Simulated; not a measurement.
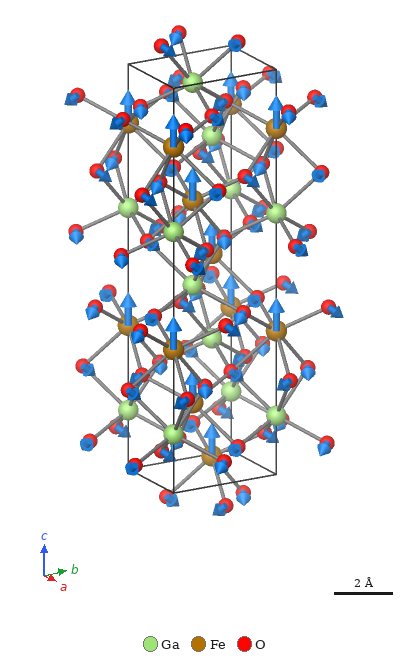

A relaxation of a crystal of GaFeO3 (a generated structure, set up in R3c) (coarse preliminary run). The starting structure is drawn; blue arrows show the displacements (the part carried along by the change of the cell is left out), magnified 50 times.

A ball-and-stick model of the conventional cell (3 times the calculation's cell), seen slightly off an axis. Lengths and directions refer to the drawn axes.

All numbers below come from DFT PBE, scalar-relativistic, plane waves, PAW. Settings: plane-wave cutoff 420 eV; k-point mesh 6 × 6 × 6; occupations gaussian; smearing width 0.1 eV; collinear spin; cell and atoms relaxed; force threshold 0.04 eV/Å; at most 70 steps.

> What happened in the run?

The largest moves relative to the cell, 0.024 Å, are those of Fe atoms. By element the largest moves are Fe 0.024 Å, O 0.013 Å. Ga stays in place. Cell: a = b 5.268 → 5.068 Å (−3.8 %), c 14.250 → 13.692 Å (−3.9 %). Volume −11.1 %. Near-neighbour distances that change, for instance: Ga–O 2.195 → 2.100 Å, Fe–O 2.035 → 1.953 Å, Ga–O 2.035 → 1.958 Å, Fe–O 2.195 → 2.127 Å. The space group stays R3c (No. 161). The energy falls by 76.2 meV per atom in 5 accepted moves (7 points after the start). The largest force component goes from 0.18 to 0.02 eV/Å. Pressure: −17.29 GPa at the start and 0.03 GPa at the end. At 2 points the geometry stayed and the basis and grid were re-selected for the new cell (energy shift of 3.3 meV per atom at most each time).

Timing: the PBE cell relaxation behind this (10 atoms in its input) took 4.4 min (wall time) on 4 threads of Intel Xeon at 2.5 GHz (Skylake/Cascade Lake), with a peak memory of 0.83 GiB. The command was `dft run input.yaml --threads 4 --pin off --max-ram 8192MiB --backend cpu --events-out ev --progress --plain --runs-dir out`. The host was shared with other jobs. The program was a development build.
